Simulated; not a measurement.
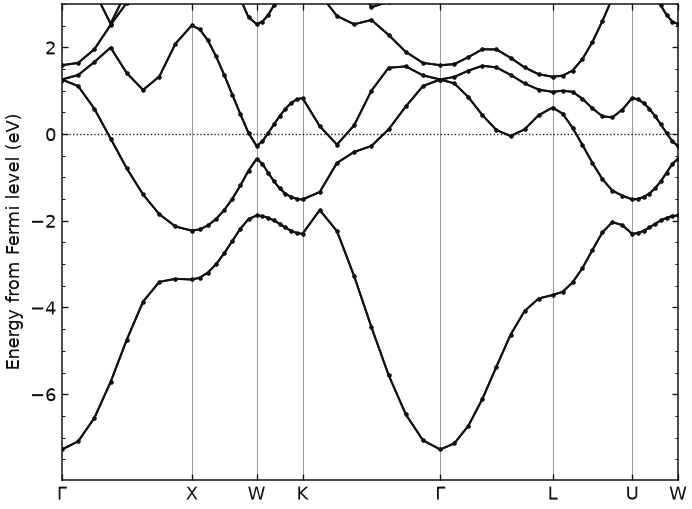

Band structure. Energies are counted from the Fermi level. The path runs straight from each named point to the next.

> Which Bravais lattice do the labels of the path belong to?

A face-centred cubic lattice: the path Γ–X–W–K–Γ–L–U–W runs through the special points of its Brillouin zone.

This input was run:

```yaml
crystal:
  lattice:
    - [0.0, 2.22, 2.22]
    - [2.22, 0.0, 2.22]
    - [2.22, 2.22, 0.0]
  atoms:
    - { symbol: Hf, position: [0.0, 0.0, 0.0] }
kpoints:
  mp_grid: { grid: [8, 8, 8] }
  band_path:
    path:
      - [0.0, 0.0, 0.0]
      - [0.5, 0.0, 0.5]
      - [0.5, 0.25, 0.75]
      - [0.375, 0.375, 0.75]
      - [0.0, 0.0, 0.0]
      - [0.5, 0.5, 0.5]
      - [0.625, 0.25, 0.625]
      - [0.5, 0.25, 0.75]
    npoints: 8
scf:
  occupations: { method: fermi_dirac, width: 0.05 }
hamiltonian:
  xc: pbesol
  pseudopotentials: { kind: all_electron, lapw: { basis_error: 0.001 } }
magnetization:
  noncollinear: true
  spin_orbit: true
output:
  forces: true
  stress: true
  eigenvalues: true
```

System: fcc Hf, space group Fm-3m (No. 225), 1 atom in the primitive cell.

PBEsol, all-electron LAPW, relativistic spinors, spin-orbit coupling, no magnetisation, 8×8×8 k mesh, Fermi-Dirac smearing of 0.05 eV.

> Does this material conduct, going by its bands?

A metal: bands cross the Fermi level along this path.

The k mesh is thin for a metal, so its Fermi level is uncertain. This isn't the form of Hf at room conditions, which is hcp. Bands are joined in order of energy, so crossings between the computed points show as kinks or gaps.

The PBEsol band structure with spin-orbit coupling behind this took 38 s of wall time on one thread of AMD EPYC 7R43 (Zen 3), with a peak memory of 0.48 GiB. Launch command: `dft run input.yaml --threads 1 --pin off --max-ram 3072MiB --backend cpu --events-out ev --progress --plain --runs-dir out`. The host was shared with other jobs. The program was a development build.
